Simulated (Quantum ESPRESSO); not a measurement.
# Single-point calculation, with input and output: CdTe (part 1 of 2)

The run: single-point calculation of CdTe (F-43m, 2 atoms in the cell). Method and program: Kohn-Sham DFT of a periodic cell, r2SCAN, SG15 PBE 1.2, no spin polarisation (Quantum ESPRESSO 7.5).

The structure derives from an entry of the Crystallography Open Database. The volume is scaled by 1.02.

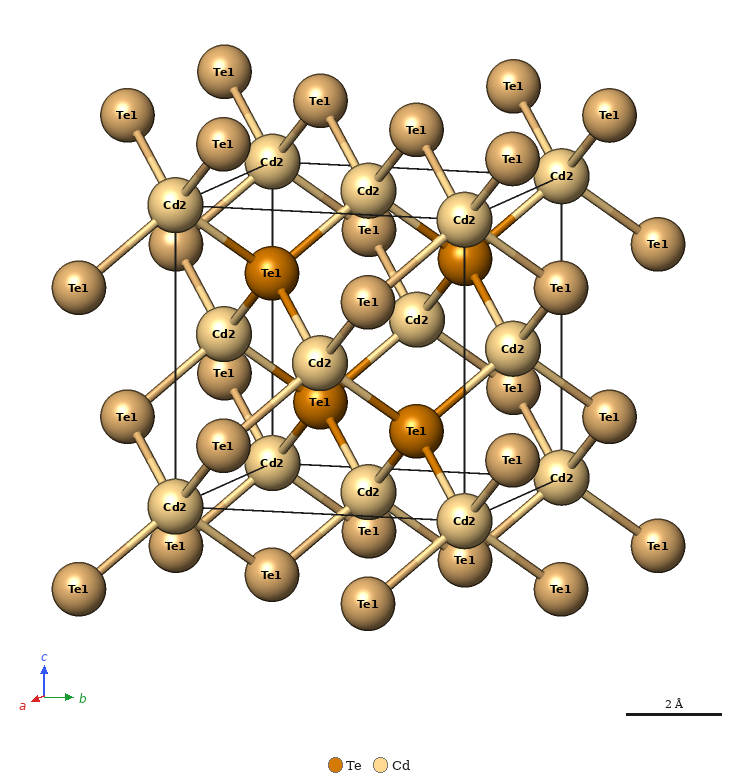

The input geometry (ball-and-stick view of the cell 4 times as large as that of the calculation, set on its symmetry axes, seen slightly off an axis; neighbours outside the cell are drawn fainter; atoms are numbered from 1 in the order of the input). An atom can appear more than once, as a periodic image.

### Input file
```
&CONTROL
  calculation = 'scf'
  prefix = 'pwscf'
  outdir = './tmp'
  pseudo_dir = './pseudo'
  tstress = .true.
  disk_io = 'nowf'
/
&SYSTEM
  ibrav = 0
  nat = 2
  ntyp = 2
  ecutwfc = 70
  nbnd = 26
  input_dft = 'r2scan'
  occupations = 'smearing'
  smearing = 'fd'
  degauss = 0.00367493
  nosym = .true.
  nr1 = 48
  nr2 = 48
  nr3 = 48
/
&ELECTRONS
  conv_thr = 1d-08
  electron_maxstep = 120
  mixing_beta = 0.5
/
ATOMIC_SPECIES
Te   127.6000 Te_ONCV_PBE-1.2.upf
Cd   112.4140 Cd_ONCV_PBE-1.2.upf
CELL_PARAMETERS angstrom
   0.0000000000    3.2262257841    3.2262257841
   3.2262257841    0.0000000000    3.2262257841
   3.2262257841    3.2262257841    0.0000000000
ATOMIC_POSITIONS crystal
Te     0.7500000000    0.7500000000    0.7500000000
Cd     0.0000000000    0.0000000000    0.0000000000
K_POINTS automatic
4 4 4 0 0 0
```

Run as:
```bash
OMP_NUM_THREADS=1 mpirun -n 4 pw.x -nk 2 -in pw.in > pw.out
```

### Log
```
This program is part of the open-source Quantum ESPRESSO suite
     for quantum simulation of materials; please cite
         "P. Giannozzi et al., J. Phys.:Condens. Matter 21 395502 (2009);
         "P. Giannozzi et al., J. Phys.:Condens. Matter 29 465901 (2017);
         "P. Giannozzi et al., J. Chem. Phys. 152 154105 (2020);
          URL
     in publications or presentations arising from this work. More details at

     IMPORTANT: XC functional enforced from input :
     Exchange-correlation= R2SCAN
                           (   0   0   0   0   0 497 498)
     Any further DFT definition will be discarded
     Please, verify this is what you really want

     K-points division:     npool     =       2
     Subspace diagonalization in iterative solution of the eigenvalue problem:
     a serial algorithm will be used

     --------------------
     sticks:   dense  smooth     PW     G-vecs:    dense   smooth      PW
     Min         708     708    210                17873    17873    2835
     Max         709     709    211                17876    17876    2838
     Sum        1417    1417    421                35749    35749    5673

     Using Slab Decomposition

     bravais-lattice index     =            0
     lattice parameter (alat)  =       8.6220  a.u.
     unit-cell volume          =     453.2219 (a.u.)^3
     number of atoms/cell      =            2
     number of atomic types    =            2
     number of electrons       =        36.00
     number of Kohn-Sham states=           26
     kinetic-energy cutoff     =      70.0000  Ry
     charge density cutoff     =     280.0000  Ry
     scf convergence threshold =      1.0E-08
     mixing beta               =       0.5000
     number of iterations used =            8  plain     mixing
     Exchange-correlation= R2SCAN
                           (   0   0   0   0   0 497 498)

     celldm(1)=   8.622012  celldm(2)=   0.000000  celldm(3)=   0.000000
     celldm(4)=   0.000000  celldm(5)=   0.000000  celldm(6)=   0.000000

     crystal axes: (cart. coord. in units of alat)
               a(1) = (   0.000000   0.707107   0.707107 )
               a(2) = (   0.707107   0.000000   0.707107 )
               a(3) = (   0.707107   0.707107   0.000000 )

     reciprocal axes: (cart. coord. in units 2 pi/alat)
               b(1) = ( -0.707107  0.707107  0.707107 )
               b(2) = (  0.707107 -0.707107  0.707107 )
               b(3) = (  0.707107  0.707107 -0.707107 )

     PseudoPot. # 1 for Te read from file:
     Te_ONCV_PBE-1.2.upf
     Pseudo is Norm-conserving, Zval = 16.0
     Generated using ONCVPSP code by D. R. Hamann
     Using radial grid of  602 points,  6 beta functions with:
                l(1) =   0
                l(2) =   0
                l(3) =   1
                l(4) =   1
                l(5) =   2
                l(6) =   2

     PseudoPot. # 2 for Cd read from file:
     Cd_ONCV_PBE-1.2.upf
     Pseudo is Norm-conserving, Zval = 20.0
     Generated using ONCVPSP code by D. R. Hamann
     Using radial grid of  602 points,  6 beta functions with:
                l(1) =   0
                l(2) =   0
                l(3) =   1
                l(4) =   1
                l(5) =   2
                l(6) =   2

     atomic species   valence    mass     pseudopotential
     Te               16.00   127.60000     Te( 1.00)
     Cd               20.00   112.41400     Cd( 1.00)

     No symmetry found

   Cartesian axes

     site n.     atom                  positions (alat units)
         1        Te     tau(   1) = (   1.0606602   1.0606602   1.0606602  )
         2        Cd     tau(   2) = (   0.0000000   0.0000000   0.0000000  )

     number of k points=    36  Fermi-Dirac smearing, width (Ry)=  0.0037
                       cart. coord. in units 2pi/alat
        k(    1) = (   0.0000000   0.0000000   0.0000000), wk =   0.0312500
        k(    2) = (   0.1767767   0.1767767  -0.1767767), wk =   0.0625000
        k(    3) = (  -0.3535534  -0.3535534   0.3535534), wk =   0.0312500
        k(    4) = (   0.1767767  -0.1767767   0.1767767), wk =   0.0625000
        k(    5) = (   0.3535534   0.0000000   0.0000000), wk =   0.0625000
        k(    6) = (  -0.1767767  -0.5303301   0.5303301), wk =   0.0625000
        k(    7) = (   0.0000000  -0.3535534   0.3535534), wk =   0.0625000
        k(    8) = (  -0.3535534   0.3535534  -0.3535534), wk =   0.0312500
        k(    9) = (  -0.1767767   0.5303301  -0.5303301), wk =   0.0625000
        k(   10) = (  -0.7071068   0.0000000   0.0000000), wk =   0.0312500
        k(   11) = (  -0.1767767   0.1767767   0.1767767), wk =   0.0625000
        k(   12) = (   0.0000000   0.3535534   0.0000000), wk =   0.0625000
        k(   13) = (  -0.5303301  -0.1767767   0.5303301), wk =   0.0625000
        k(   14) = (  -0.3535534   0.0000000   0.3535534), wk =   0.0625000
        k(   15) = (   0.0000000   0.0000000   0.3535534), wk =   0.0625000
        k(   16) = (   0.1767767   0.1767767   0.1767767), wk =   0.0625000
        k(   17) = (  -0.3535534  -0.3535534   0.7071068), wk =   0.0625000
        k(   18) = (  -0.1767767  -0.1767767   0.5303301), wk =   0.0625000
        k(   19) = (  -0.5303301   0.5303301  -0.1767767), wk =   0.0625000
        k(   20) = (  -0.3535534   0.7071068  -0.3535534), wk =   0.0625000
        k(   21) = (  -0.8838835   0.1767767   0.1767767), wk =   0.0625000
        k(   22) = (  -0.7071068   0.3535534   0.0000000), wk =   0.0625000
        k(   23) = (  -0.3535534   0.3535534   0.0000000), wk =   0.0625000
        k(   24) = (  -0.1767767   0.5303301  -0.1767767), wk =   0.0625000
        k(   25) = (  -0.7071068   0.0000000   0.3535534), wk =   0.0625000
        k(   26) = (  -0.5303301   0.1767767   0.1767767), wk =   0.0625000
        k(   27) = (   0.3535534  -0.3535534  -0.3535534), wk =   0.0312500
        k(   28) = (   0.5303301  -0.1767767  -0.5303301), wk =   0.0625000
        k(   29) = (   0.0000000  -0.7071068   0.0000000), wk =   0.0312500
        k(   30) = (   0.5303301  -0.5303301  -0.1767767), wk =   0.0625000
        k(   31) = (   0.7071068  -0.3535534  -0.3535534), wk =   0.0625000
        k(   32) = (   0.1767767  -0.8838835   0.1767767), wk =   0.0625000
        k(   33) = (   0.3535534  -0.7071068   0.0000000), wk =   0.0625000
        k(   34) = (   0.0000000   0.0000000  -0.7071068), wk =   0.0312500
        k(   35) = (   0.1767767   0.1767767  -0.8838835), wk =   0.0625000
        k(   36) = (  -0.3535534  -0.3535534  -0.3535534), wk =   0.0312500

     Dense  grid:    35749 G-vectors     FFT dimensions: (  48,  48,  48)

     WARNING: libxc functional with ID  497 depends
      on external parameters: check the user_guide of
      QE if you need to modify them or to check their
      default values.

     WARNING: libxc functional with ID  498 depends
      on external parameters: check the user_guide of
      QE if you need to modify them or to check their
      default values.

     Initial potential from superposition of free atoms

     starting charge      35.9267, renormalised to      36.0000
     Starting wfcs are random

     Self-consistent Calculation

     iteration #  1     ecut=    70.00 Ry     beta= 0.50
     Davidson diagonalization with overlap
     ethr =  1.00E-02,  avg # of iterations =  8.4

     total energy              =    -484.69443686 Ry
     estimated scf accuracy    <      62.18954705 Ry

     iteration #  2     ecut=    70.00 Ry     beta= 0.50
     Davidson diagonalization with overlap
     ethr =  1.00E-02,  avg # of iterations =  1.0

     total energy              =    -484.86098531 Ry
     estimated scf accuracy    <      15.95833326 Ry

     iteration #  3     ecut=    70.00 Ry     beta= 0.50
     Davidson diagonalization with overlap
     ethr =  1.00E-02,  avg # of iterations =  1.0

     total energy              =    -484.87041055 Ry
     estimated scf accuracy    <       0.03245422 Ry

     iteration #  4     ecut=    70.00 Ry     beta= 0.50
     Davidson diagonalization with overlap
     ethr =  9.02E-05,  avg # of iterations =  4.7

     total energy              =    -484.87140667 Ry
     estimated scf accuracy    <       0.00124302 Ry

     iteration #  5     ecut=    70.00 Ry     beta= 0.50
     Davidson diagonalization with overlap
     ethr =  3.45E-06,  avg # of iterations =  3.9

     total energy              =    -484.87150265 Ry
     estimated scf accuracy    <       0.00060216 Ry

     iteration #  6     ecut=    70.00 Ry     beta= 0.50
     Davidson diagonalization with overlap
     ethr =  1.67E-06,  avg # of iterations =  1.0

     total energy              =    -484.87149890 Ry
     estimated scf accuracy    <       0.00011685 Ry

     iteration #  7     ecut=    70.00 Ry     beta= 0.50
     Davidson diagonalization with overlap
     ethr =  3.25E-07,  avg # of iterations =  1.0

     total energy              =    -484.87150199 Ry
     estimated scf accuracy    <       0.00000015 Ry

     iteration #  8     ecut=    70.00 Ry     beta= 0.50
     Davidson diagonalization with overlap
     ethr =  4.06E-10,  avg # of iterations =  2.1

     total energy              =    -484.87150207 Ry
     estimated scf accuracy    <       0.00000014 Ry

     iteration #  9     ecut=    70.00 Ry     beta= 0.50
     Davidson diagonalization with overlap
     ethr =  4.01E-10,  avg # of iterations =  1.0

     total energy              =    -484.87150206 Ry
     estimated scf accuracy    <       0.00000013 Ry

     iteration # 10     ecut=    70.00 Ry     beta= 0.50
     Davidson diagonalization with overlap
     ethr =  3.50E-10,  avg # of iterations =  1.0

     End of self-consistent calculation

          k = 0.0000 0.0000 0.0000 (  4477 PWs)   bands (ev):

   -96.7753 -56.7342 -56.7342 -56.7342 -27.0680 -27.0680 -27.0680 -27.0516
   -27.0516  -3.3792  -0.1824  -0.1824  -0.1824   0.1045   0.1045   8.3658
     8.3659   8.3659   9.4463  13.6288  13.6288  13.6288  16.3835  18.6513
    18.6513  19.2309

          k = 0.1768 0.1768-0.1768 (  4501 PWs)   bands (ev):

   -96.7753 -56.7343 -56.7343 -56.7343 -27.0681 -27.0678 -27.0678 -27.0515
   -27.0515  -3.1714  -0.1428  -0.1428   0.0279   0.1044   0.1044   5.6153
     7.9361   7.9361  10.7215  14.1772  14.1772  14.2063  17.2367  17.5883
    17.5883  20.0768

          k =-0.3536-0.3536 0.3536 (  4476 PWs)   bands (ev):

   -96.7753 -56.7343 -56.7343 -56.7343 -27.0682 -27.0676 -27.0676 -27.0514
   -27.0514  -2.9645  -0.1117  -0.1117   0.1148   0.1148   0.4608   3.8413
     7.5816   7.5816  10.5629  14.1741  14.1741  15.8406  17.6343  19.6237
    19.6237  20.6747

          k = 0.1768-0.1768 0.1768 (  4501 PWs)   bands (ev):

   -96.7753 -56.7343 -56.7343 -56.7343 -27.0681 -27.0678 -27.0678 -27.0515
   -27.0515  -3.1714  -0.1428  -0.1428   0.0279   0.1044   0.1044   5.6153
     7.9361   7.9361  10.7215  14.1772  14.1772  14.2063  17.2367  17.5883
    17.5883  20.0768

          k = 0.3536 0.0000 0.0000 (  4520 PWs)   bands (ev):

   -96.7753 -56.7343 -56.7343 -56.7343 -27.0684 -27.0676 -27.0676 -27.0517
   -27.0513  -3.1038  -0.0964  -0.0964  -0.0134   0.1205   0.1317   5.6868
     7.2699   7.2699  11.6912  12.1252  15.5542  15.5542  15.7456  19.2155
    19.8079  21.0288

          k =-0.1768-0.5303 0.5303 (  4470 PWs)   bands (ev):
```

Timing: the r2SCAN single point behind this (2 atoms in its input) needed 67 s of wall time on 4 MPI ranks of Arm Neoverse V1. The host was shared with other jobs.
